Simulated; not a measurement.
```
Fe Co
1.0
    -3.53644    3.53644    0.00000
     0.00000    3.53644   -3.53644
    -3.53644    0.00000   -3.53644
Fe Co
2 6
Direct
  0.50000 0.50000 0.50000
  0.00000 0.00000 0.00000
  0.00000 0.50000 0.50000
  0.50000 0.00000 0.00000
  0.00000 0.00000 0.50000
  0.50000 0.50000 0.00000
  0.50000 0.00000 0.50000
  0.00000 0.50000 0.00000
```

Space group Pm-3m; a cell that goes back to a database of computed crystals (as listed there, or changed since), not necessarily the ambient phase; spin-polarised.

These are results of an electronic-structure code, DFT r2SCAN, scalar-relativistic, plane waves, PAW, not measurements.

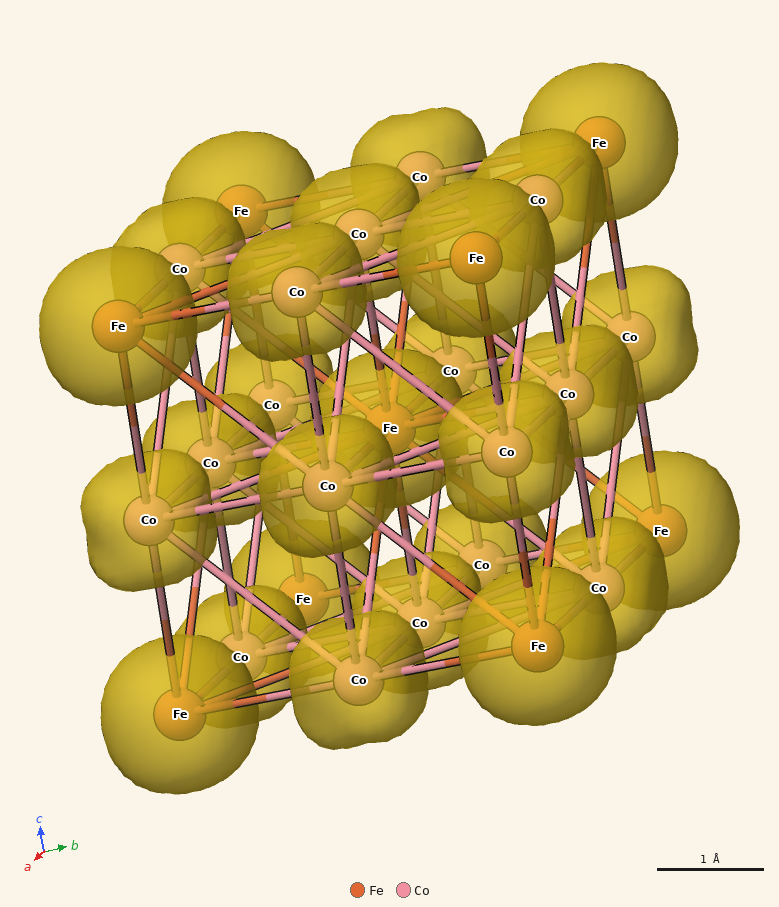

FeCo3. Isosurface of the spin density at +0.3 e/Å³ (yellow), seen slightly off an axis. Sticks mark near contacts.

Core electrons are frozen (PAW), and the valence fields are smoothed inside the atomic spheres.

**Which atoms carry the moments, and with what signs?**

The largest spin moments sit on Fe: +2.9 μB (×2); Co: +1.9 μB (×6) in one cell of 8 atoms: parallel main moments (a ferromagnetic arrangement) in this solution. The cell of the calculation (8 atoms) carries 16.3 μB of net spin moment.

The r2SCAN cell relaxation behind this (8 atoms in its input) took 2.1 min of wall time on one thread of virtual AMD Turin (Zen 5), with a peak memory of 1 GiB. The command was `dft run input.yaml --threads 1 --pin off --max-ram 2560MiB --backend cpu --events-out ev --progress --plain --runs-dir out`. The host was shared with other jobs. The program was a development build.
